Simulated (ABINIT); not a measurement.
# Cl (Cmce) in ABINIT: a series of runs

Runs on Cl. Level: r2SCAN. Tasks: single point.

All numbers are computed with ABINIT 10.8.3 (patched build); they aren't measurements. Logs are shortened: lines on timing, memory, paths and dates and some standing lists are left out, and cuts for length are marked. The log counts tension as positive stress, the text compression.

## Step 1: The structure

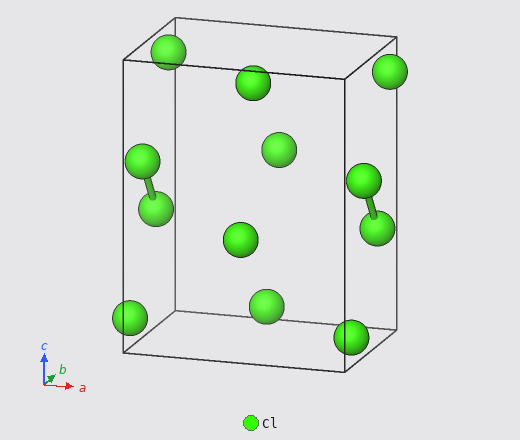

The structure, seen slightly off an axis (chlorine green).

## Step 2: Single point, r2SCAN

run.abi reads:

```
pp_dirpath "./"
pseudos "Cl.GGA_PBE-dft.xml"

acell 3*1.0 Angstrom
rprim
     3.1450000000    -2.2500000000     0.0000000000
     3.1450000000     2.2500000000     0.0000000000
     0.0000000000     0.0000000000     8.2100000000
ntypat 1
znucl 17
natom 4
typat 1 1 1 1
xred
     0.3700000000     0.6300000000     0.4000000000
     0.1300000000     0.8700000000     0.9000000000
     0.6300000000     0.3700000000     0.6000000000
     0.8700000000     0.1300000000     0.1000000000
chkprim 0
chksymtnons 0
tolsym 1.0e-6

ecut 18.0
pawecutdg 36.0
pawovlp -1

kptopt 1
ngkpt 6 6 3
nshiftk 1
shiftk 0.0 0.0 0.0

ixc -497498
usekden 1
pawxcdev 0

nband 18
occopt 3
tsmear 0.05 eV

nstep 100
tolvrs 1.0e-7

iomode 3
prtwf 0
prteig 0
prtebands 0
enunit 2
prtvol 2
prtden 1
prtvha 1
prtvclmb 1
prtpot 1
```

Potentials or basis: unnamed-code PAW PBE default generated set, frozen core.

Launch:

```bash
$ mpirun --bind-to none -np 4 abinit run.abi > log 2>&1
```

run.abo:

```text
[... set-up lines left out ...]
 ETOT  1  -50.958814919138    -5.096E+01 2.336E-02 7.408E+00
 ETOT  2  -50.688835028384     2.700E-01 4.720E-03 1.074E+00
 ETOT  3  -50.687900954582     9.341E-04 8.290E-04 1.725E-02
 ETOT  4  -50.688058426241    -1.575E-04 3.230E-04 4.451E-03
 ETOT  5  -50.688121117513    -6.269E-05 2.375E-04 2.758E-04
 ETOT  6  -50.688122222773    -1.105E-06 6.977E-05 3.216E-05
 ETOT  7  -50.688122754216    -5.314E-07 5.189E-05 2.432E-06
 ETOT  8  -50.688122781331    -2.712E-08 2.328E-05 5.062E-07
 ETOT  9  -50.688122788919    -7.588E-09 3.450E-05 2.690E-08

 At SCF step    9       nres2   =  2.69E-08 < tolvrs=  1.00E-07 =>converged.

Result for kinetic energy density :

--------------------------------------------------------------------------------
 Total kinetic energy density [Ha/Bohr^3]
)     Maximum=    7.9896E-01  at reduced coord.    0.1250    0.8750    0.9000
)     Minimum=    8.7357E-04  at reduced coord.    0.2500    0.4750    0.1444
   Integrated=    2.3390E+01
--------------------------------------------------------------------------------

 Cartesian components of stress tensor (hartree/bohr^3)
  sigma(1 1)= -4.33664201E-06  sigma(3 2)=  0.00000000E+00
  sigma(2 2)=  2.81133392E-05  sigma(3 1)=  0.00000000E+00
  sigma(3 3)=  4.66271842E-05  sigma(2 1)=  0.00000000E+00

--- !ResultsGS
iteration_state: {dtset: 1, }
comment   : Summary of ground state results
lattice_vectors:
- [  5.9431887,  -4.2518838,   0.0000000, ]
- [  5.9431887,   4.2518838,   0.0000000, ]
- [  0.0000000,   0.0000000,  15.5146515, ]
lattice_lengths: [   7.30753,    7.30753,   15.51465, ]
lattice_angles: [ 90.000,  90.000,  71.161, ] # degrees, (23, 13, 12)
lattice_volume:   7.8410265E+02
convergence: {deltae: -7.588E-09, res2:  2.690E-08, residm:  3.450E-05, diffor: null, }
etotal    :  -5.06881228E+01
entropy   :   0.00000000E+00
fermie    :  -2.70167314E-02
cartesian_stress_tensor: # hartree/bohr^3
- [ -4.33664201E-06,   0.00000000E+00,   0.00000000E+00, ]
- [  0.00000000E+00,   2.81133392E-05,   0.00000000E+00, ]
- [  0.00000000E+00,   0.00000000E+00,   4.66271842E-05, ]
pressure_GPa:  -6.9045E-01
xred      :
- [  3.7000E-01,   6.3000E-01,   4.0000E-01, Cl]
- [  1.3000E-01,   8.7000E-01,   9.0000E-01, Cl]
- [  6.3000E-01,   3.7000E-01,   6.0000E-01, Cl]
- [  8.7000E-01,   1.3000E-01,   1.0000E-01, Cl]
cartesian_forces: # hartree/bohr
- [ -9.97080136E-20,  -3.42158785E-03,   2.20794632E-03, ]
- [  6.21860798E-20,   3.42158785E-03,   2.20794632E-03, ]
- [ -8.71220365E-21,   3.42158785E-03,  -2.20794632E-03, ]
- [  4.62341375E-20,  -3.42158785E-03,  -2.20794632E-03, ]
force_length_stats: {min:   4.07213585E-03, max:   4.07213585E-03, mean:   4.07213585E-03, }
...

 Integrated electronic density in atomic spheres:
 ------------------------------------------------
 Atom  Sphere_radius  Integrated_density
    1        2.42074          6.19013812
    2        2.42074          6.19013812
    3        2.42074          6.19013812
    4        2.42074          6.19013812

================================================================================

 ----iterations are completed or convergence reached----

 Mean square residual over all n,k,spin=   21.860E-08; max=  34.496E-06
   0.0000  0.0000  0.0000    1  1.41828E-11 kpt; spin; max resid(k); each band:
  1.42E-11 1.19E-11 7.33E-12 1.25E-11 6.47E-12 5.55E-12 2.48E-12 1.95E-12
  7.60E-14 8.00E-14 5.41E-12 2.71E-12 7.11E-14 7.39E-14 4.14E-12 5.72E-12
  1.09E-11 8.96E-12
   0.1667  0.0000  0.0000    1  1.20113E-10 kpt; spin; max resid(k); each band:
  1.39E-11 1.17E-11 8.22E-12 1.25E-11 6.41E-12 5.40E-12 3.35E-12 4.00E-12
  1.60E-12 2.13E-12 5.02E-12 2.35E-12 1.34E-13 2.93E-13 5.12E-12 5.74E-12
  1.38E-11 1.20E-10
   0.3333  0.0000  0.0000    1  3.78260E-10 kpt; spin; max resid(k); each band:
  1.32E-11 1.20E-11 9.52E-12 1.25E-11 6.19E-12 5.88E-12 4.81E-12 6.81E-12
  4.06E-12 3.47E-12 3.82E-12 2.22E-12 3.71E-12 3.07E-12 6.41E-12 6.10E-12
  3.24E-11 3.78E-10
   0.5000  0.0000  0.0000    1  1.69073E-11 kpt; spin; max resid(k); each band:
  1.20E-11 1.20E-11 1.16E-11 1.16E-11 6.08E-12 6.08E-12 6.48E-12 6.48E-12
  4.27E-12 4.27E-12 2.44E-12 2.44E-12 3.51E-12 3.51E-12 6.35E-12 6.35E-12
  1.59E-11 1.69E-11
   0.1667  0.1667  0.0000    1  2.09012E-09 kpt; spin; max resid(k); each band:
[... 72 lines left out ...]
  1.02E-11 9.33E-12 1.05E-11 1.18E-11 5.45E-12 5.47E-12 3.00E-12 2.16E-12
  2.67E-12 3.04E-12 5.74E-12 3.54E-12 2.55E-12 1.30E-12 6.99E-12 7.59E-12
  4.41E-09 6.01E-08
[... 57 lines left out ...]
   0.21803    0.23022
      occupation numbers for kpt#   2
   2.00000    2.00000    2.00000    2.00000    2.00000    2.00000    2.00000    2.00000
   2.00000    2.00000    2.00000    2.00000    2.00000    2.00000    0.00000    0.00000
   0.00000    0.00000
 kpt#   3, nband= 18, wtk=  0.03704, kpt=  0.3333  0.0000  0.0000 (reduced coord)
[... 176 lines left out ...]
  -0.70559   -0.70457   -0.55251   -0.55027   -0.26705   -0.26422   -0.20738   -0.20057
  -0.19970   -0.19643   -0.10016   -0.09330   -0.08663   -0.08528    0.03350    0.03589
   0.28011    0.28765
      occupation numbers for kpt#  25
   2.00000    2.00000    2.00000    2.00000    2.00000    2.00000    2.00000    2.00000
   2.00000    2.00000    2.00000    2.00000    2.00000    2.00000    0.00000    0.00000
   0.00000    0.00000
 kpt#  26, nband= 18, wtk=  0.01852, kpt=  0.5000  0.5000  0.3333 (reduced coord)
  -0.70586   -0.70317   -0.55204   -0.54556   -0.26864   -0.26093   -0.22092   -0.21172
  -0.18650   -0.18457   -0.10975   -0.10568   -0.09971   -0.08798    0.02787    0.03151
   0.26358    0.26820
      occupation numbers for kpt#  26
   2.00000    2.00000    2.00000    2.00000    2.00000    2.00000    2.00000    2.00000
   2.00000    2.00000    2.00000    2.00000    2.00000    2.00000    0.00000    0.00000
   0.00000    0.00000
 Fermi (or HOMO) energy (eV) =  -0.73516   Average Vxc (eV)=  -8.27996
 Eigenvalues (   eV  ) for nkpt=  26  k points:
 kpt#   1, nband= 18, wtk=  0.00926, kpt=  0.0000  0.0000  0.0000 (reduced coord)
 -19.47867  -19.27150  -15.28210  -14.72715   -7.59260   -6.76776   -4.87529   -4.75841
  -4.41506   -4.40581   -2.86574   -2.56813   -2.31489   -2.22277    0.69521    1.26724
   5.42604    5.97041
 kpt#   2, nband= 18, wtk=  0.03704, kpt=  0.1667  0.0000  0.0000 (reduced coord)
 -19.42971  -19.24819  -15.24992  -14.77362   -7.58508   -6.82770   -5.04132   -5.03674
  -4.55304   -4.55142   -2.68547   -2.46568   -2.36521   -2.28018    0.70322    1.23394
   5.93277    6.26461
 kpt#   3, nband= 18, wtk=  0.03704, kpt=  0.3333  0.0000  0.0000 (reduced coord)
 -19.31826  -19.21086  -15.16369  -14.89423   -7.52701   -7.03103   -5.51452   -5.39642
  -4.68087   -4.66439   -2.57899   -2.54530   -2.40211   -2.29824    0.86603    1.17076
   6.72754    6.86730
 kpt#   4, nband= 18, wtk=  0.01852, kpt=  0.5000  0.0000  0.0000 (reduced coord)
 -19.22622  -19.22622  -15.03911  -15.03911   -7.33066   -7.33066   -5.62463   -5.62463
  -4.70536   -4.70536   -2.66548   -2.66548   -2.30602   -2.30602    1.06924    1.06924
   6.74058    6.74058
 kpt#   5, nband= 18, wtk=  0.01852, kpt=  0.1667  0.1667  0.0000 (reduced coord)
[... 72 lines left out ...]
 -19.26477  -19.18348  -15.05274  -14.85075   -7.35540   -7.08733   -5.64032   -5.47319
  -4.99299   -4.97019   -3.00132   -2.74985   -2.60638   -2.30573    0.79160    0.92062
   7.34691    7.49597
 kpt#  24, nband= 18, wtk=  0.07407, kpt=  0.5000  0.3333  0.3333 (reduced coord)
 -19.21661  -19.15312  -15.03611  -14.88482   -7.32053   -7.11703   -5.83625   -5.64407
  -5.18455   -5.09071   -2.89664   -2.71276   -2.59381   -2.35042    0.81088    0.92556
   7.29107    7.51307
 kpt#  25, nband= 18, wtk=  0.03704, kpt= -0.3333  0.3333  0.3333 (reduced coord)
 -19.20019  -19.17234  -15.03465  -14.97360   -7.26670   -7.18988   -5.64305   -5.45772
  -5.43415   -5.34506   -2.72552   -2.53875   -2.35737   -2.32051    0.91160    0.97672
   7.62230    7.82737
 kpt#  26, nband= 18, wtk=  0.01852, kpt=  0.5000  0.5000  0.3333 (reduced coord)
 -19.20753  -19.13419  -15.02178  -14.84533   -7.31000   -7.10036   -6.01151   -5.76130
  -5.07480   -5.02242   -2.98648   -2.87572   -2.71337   -2.39414    0.75838    0.85734
   7.17233    7.29805
 Total charge density [el/Bohr^3]
)     Maximum=    2.9611E-01  at reduced coord.    0.2500    0.9000    0.9000
)Next maximum=    2.9611E-01  at reduced coord.    0.1000    0.7500    0.9000
)     Minimum=   -4.3730E-02  at reduced coord.    0.8750    0.1250    0.1000
)Next minimum=   -4.3730E-02  at reduced coord.    0.3750    0.6250    0.4000
   Integrated=    2.8000E+01

--- !EnergyTerms
iteration_state     : {dtset: 1, }
comment             : Components of total free energy in Hartree
kinetic             :  2.33897390223269E+01
hartree             :  1.26244278710814E+01
xc                  : -1.51223979509805E+01
Ewald energy        : -4.52935173226236E+01
psp_core            :  2.25421843605740E+00
local_psp           : -4.33897912416981E+01
PAW spherical_terms :  1.48491612351869E+01
internal            : -5.06881599506496E+01
'-kT*entropy'       : -1.95594920781636E-15
total_energy        : -5.06881599506496E+01
total_energy_eV     : -1.37929509851519E+03
...

--- !EnergyTermsDC
iteration_state     : {dtset: 1, }
comment             : '"Double-counting" decomposition of free energy'
band_energy         : -8.35201615323406E+00
Ewald energy        : -4.52935173226236E+01
psp_core            :  2.25421843605740E+00
xc_dc               : -9.23103700052100E+00
PAW spherical_terms :  9.93422925140236E+00
internal            : -5.06881227889189E+01
'-kT*entropy'       : -1.95594920781636E-15
total_energy_dc     : -5.06881227889189E+01
total_energy_dc_eV  : -1.37929408729298E+03
...

--- !EnergyTermsWithPAWCore
iteration_state     : {dtset: 1, }
comment             : 'Components of total free energy, including PAW core contributions'
Total energy        : -1.84070528330289E+03
Total energy DC     : -1.84070524614116E+03
Total energy (eV)   : -5.00881424289729E+04
Total energy DC (eV): -5.00881414177507E+04
...

 Cartesian components of stress tensor (hartree/bohr^3)
  sigma(1 1)= -4.33664201E-06  sigma(3 2)=  0.00000000E+00
  sigma(2 2)=  2.81133392E-05  sigma(3 1)=  0.00000000E+00
  sigma(3 3)=  4.66271842E-05  sigma(2 1)=  0.00000000E+00

-Cartesian components of stress tensor (GPa)         [Pressure= -6.9045E-01 GPa]
- sigma(1 1)= -1.27588413E-01  sigma(3 2)=  0.00000000E+00
- sigma(2 2)=  8.27122997E-01  sigma(3 1)=  0.00000000E+00
- sigma(3 3)=  1.37181912E+00  sigma(2 1)=  0.00000000E+00

== END DATASET(S) ==============================================================
================================================================================

 -outvars: echo values of variables after computation  --------
            acell      1.8897261259E+00  1.8897261259E+00  1.8897261259E+00 Bohr
           etotal     -5.0688122789E+01
            fcart     -9.9708013594E-20 -3.4215878501E-03  2.2079463159E-03
                       6.2186079796E-20  3.4215878501E-03  2.2079463159E-03
                      -8.7122036542E-21  3.4215878501E-03 -2.2079463159E-03
                       4.6234137452E-20 -3.4215878501E-03 -2.2079463159E-03
            rprim      3.1450000000E+00 -2.2500000000E+00  0.0000000000E+00
                       3.1450000000E+00  2.2500000000E+00  0.0000000000E+00
                       0.0000000000E+00  0.0000000000E+00  8.2100000000E+00
           strten     -4.3366420102E-06  2.8113339239E-05  4.6627184159E-05
                       0.0000000000E+00  0.0000000000E+00  0.0000000000E+00
           xangst      3.1450000000E+00  5.8500000000E-01  3.2840000000E+00
                       3.1450000000E+00  1.6650000000E+00  7.3890000000E+00
                       3.1450000000E+00 -5.8500000000E-01  4.9260000000E+00
                       3.1450000000E+00 -1.6650000000E+00  8.2100000000E-01
             xred      3.7000000000E-01  6.3000000000E-01  4.0000000000E-01
                       1.3000000000E-01  8.7000000000E-01  9.0000000000E-01
                       6.3000000000E-01  3.7000000000E-01  6.0000000000E-01
                       8.7000000000E-01  1.3000000000E-01  1.0000000000E-01
 Calculation completed.
```

Wall time 47 s (4 MPI ranks of Arm Neoverse V2, shared host); peak memory 0.92 GiB.

Results:

* Free energy: -1379.2941 eV
* Pressure: -0.7 GPa
* Largest force: 0.209 eV/Å
* Band gap on the k mesh: 2.86 eV, indirect (least direct gap 2.92 eV)

Forces on the atoms (eV/Å):
```
Cl   0.000 -0.176  0.114
Cl   0.000  0.176  0.114
Cl   0.000  0.176 -0.114
Cl   0.000 -0.176 -0.114
```

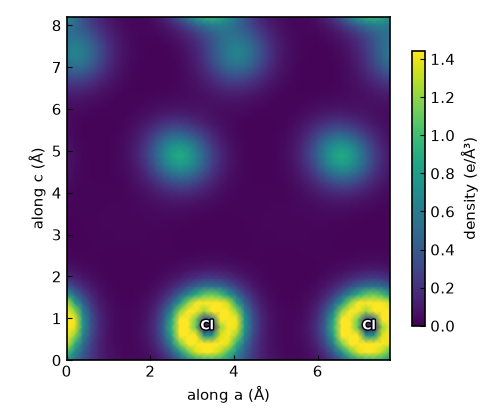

Electron density as the program wrote it (valence pseudo-density with compensation charges) in the ac plane at y = 0.130 (fractional), which holds Cl.

Caveat: the atomic spheres overlap; totals of a meta-GGA on PAW files have another zero than those of a GGA; the PAW data sets were made with another functional, which shifts forces and pressure a little; an odd mesh through Γ misses points on the zone boundary, where band edges often lie.

## Step 3: Single point, r2SCAN

Changes to run.abi since step 2:

```diff
@@ -1,3 +1,3 @@
 pp_dirpath "./"
-pseudos "Cl.GGA_PBE-dft.xml"
+pseudos "Cl.GGA_PBE-JTH.xml"
 
@@ -21,5 +21,4 @@
 
-ecut 18.0
-pawecutdg 36.0
-pawovlp -1
+ecut 30.0
+pawecutdg 52.0
```

Potentials or basis: JTH PAW PBE v2.0.

Launch:

```bash
$ mpirun --bind-to none -np 4 abinit run.abi > log 2>&1
```

run.abo:

```text
.Version 10.8.3 of ABINIT
 Symmetries : space group Cm c a (# 64); Bravais oC (1-face-center ortho.)
================================================================================
 Values of the parameters that define the memory need of the present run
     intxc =       0    ionmov =       0      iscf =      17    lmnmax =       8
     lnmax =       4     mgfft =      80  mpssoang =       2    mqgrid =    5037
     natom =       4  nloc_mem =       2    nspden =       1   nspinor =       1
    nsppol =       1      nsym =       8    n1xccc =       1    ntypat =       1
    occopt =       3   xclevel =       2
       mpw =        6190          nfft =      128000          nkpt =          26
Pmy_natom=         1
 PAW method is used; the additional fine FFT grid is defined by:
   mgfftf=       108    nfftf =    248832
================================================================================
================================================================================

--------------------------------------------------------------------------------
[... 690 lines left out ...]
 -outvars: echo values of variables after computation  --------
            acell      1.8897261259E+00  1.8897261259E+00  1.8897261259E+00 Bohr
           etotal     -5.0744611030E+01
            fcart     -1.0471576282E-19 -2.5191655062E-03  4.0899239663E-04
                      -9.5436496853E-20  2.5191655062E-03  4.0899239663E-04
                       1.5892587144E-19  2.5191655062E-03 -4.0899239663E-04
                       4.1226388229E-20 -2.5191655062E-03 -4.0899239663E-04
            rprim      3.1450000000E+00 -2.2500000000E+00  0.0000000000E+00
                       3.1450000000E+00  2.2500000000E+00  0.0000000000E+00
                       0.0000000000E+00  0.0000000000E+00  8.2100000000E+00
           strten     -1.2972420335E-06  2.2080994128E-05  3.4118089145E-05
                       0.0000000000E+00  0.0000000000E+00  0.0000000000E+00
           xangst      3.1450000000E+00  5.8500000000E-01  3.2840000000E+00
                       3.1450000000E+00  1.6650000000E+00  7.3890000000E+00
                       3.1450000000E+00 -5.8500000000E-01  4.9260000000E+00
                       3.1450000000E+00 -1.6650000000E+00  8.2100000000E-01
             xred      3.7000000000E-01  6.3000000000E-01  4.0000000000E-01
                       1.3000000000E-01  8.7000000000E-01  9.0000000000E-01
                       6.3000000000E-01  3.7000000000E-01  6.0000000000E-01
                       8.7000000000E-01  1.3000000000E-01  1.0000000000E-01
 Calculation completed.
```

Run time: 65 s. Hardware: 4 MPI ranks of Arm Neoverse V2, shared host; peak memory 0.88 GiB.

Results:

```
Free energy                                           : -1380.8312 eV
Pressure                                              : -0.5 GPa
Largest force                                         : 0.131 eV/Å
Band gap on the k mesh                                : 2.84 eV, indirect (least direct gap 2.90 eV)
Valence electrons inside the program's atomic spheres : Cl 4.29 (radii [0.9544] Å)
```

Forces in eV/Å, atoms in the order of the input:
```
Cl   0.000 -0.130  0.021
Cl   0.000  0.130  0.021
Cl   0.000  0.130 -0.021
Cl   0.000 -0.130 -0.021
```

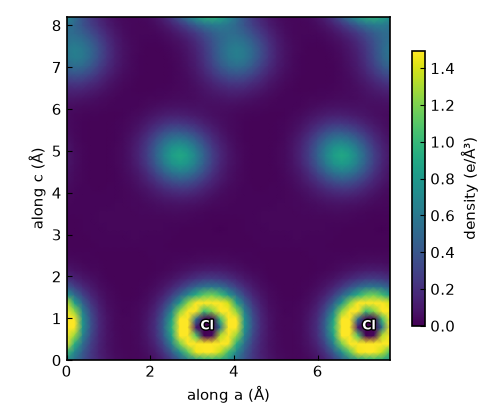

Electron density as the program wrote it (valence pseudo-density with compensation charges) in the ac plane at y = 0.130 (fractional), which holds Cl.

Caveat: totals of a meta-GGA on PAW files have another zero than those of a GGA; the PAW data sets were made with another functional, which shifts forces and pressure a little; an odd mesh through Γ misses points on the zone boundary, where band edges often lie. r2SCAN opens gaps a little over a GGA but as a rule still falls short of measured ones.

[end of part 1 of 2]
